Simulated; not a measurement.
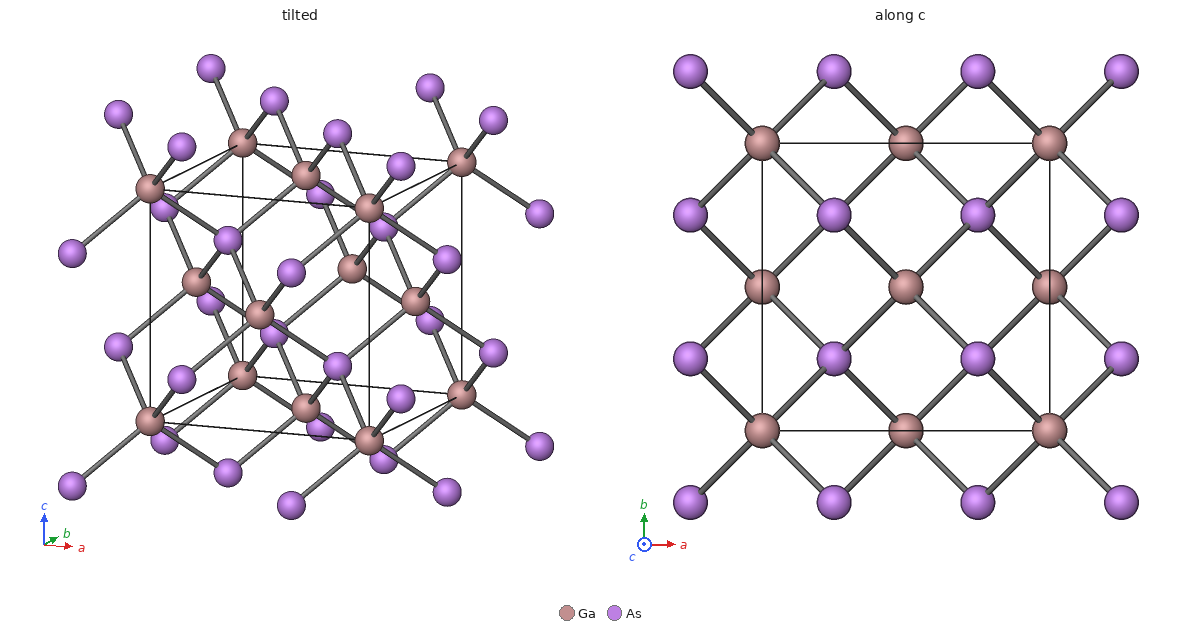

Drawn in the ball-and-stick manner and seen slightly off an axis and along the c axis. Atoms at the boundary of the conventional unit cell (the box) are drawn once for each face, edge or corner they touch. Some atoms of the next cells are drawn as well. Cell: a = 5.75 Å, b = 5.75 Å, c = 5.75 Å, α = 90.00°, β = 90.00°, γ = 90.00°.

The initial geometry was a structure as deposited in the Crystallography Open Database. Earlier steps of the study, as a rule a relaxation of our own, may have changed the cell and positions, so they can lie some per cent off the listed ones. An electronic-structure calculation with the program was run on it.

### State composition, symmetry and coordination.

The stoichiometry is GaAs. The atoms follow space group F-43m (No. 216); the Bravais lattice is face-centred cubic. This arrangement goes by the name zinc blende (sphalerite type). Content of the cell: 4 Ga, 4 As (Z = 4). The neighbours of Ga are four As in a tetrahedral arrangement at about 2.5 Å. Each As atom has four Ga in a tetrahedral arrangement at about 2.5 Å around it. The bonds build a three-dimensional framework.

Results below were computed with an electronic-structure code, DFT PBE, scalar-relativistic, plane waves, PAW; the settings were E_cut = 420 eV, k-points about 0.16 Å⁻¹ apart, Gaussian smearing of 0.02 eV, no spin polarisation.

### What is the band gap, if any?

A semiconductor at this level, with a gap of 0.16 eV, direct.

### What does a Bader analysis give?

Ga +0.67 e; As -0.67 e.

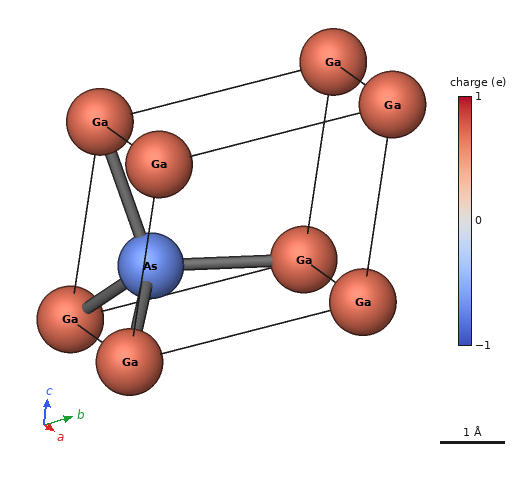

The atoms coloured by those charges. The run's cell of 2 atoms is drawn, so axes and origin can differ from the first picture.

### Has the structure come to rest?

Yes. All forces vanish to within 0.01 eV/Å. The pressure is 0.0 GPa, close to zero.

The PBE single point behind this (2 atoms in its input) needed 33 s (wall time) on one thread of Arm Neoverse V2, with a peak memory of 0.37 GiB. The command was `dft run input.yaml --threads 1 --pin off --max-ram 2560MiB --backend cpu --events-out ev --progress --plain --runs-dir out`. The host was shared with other jobs. The program was a development build.
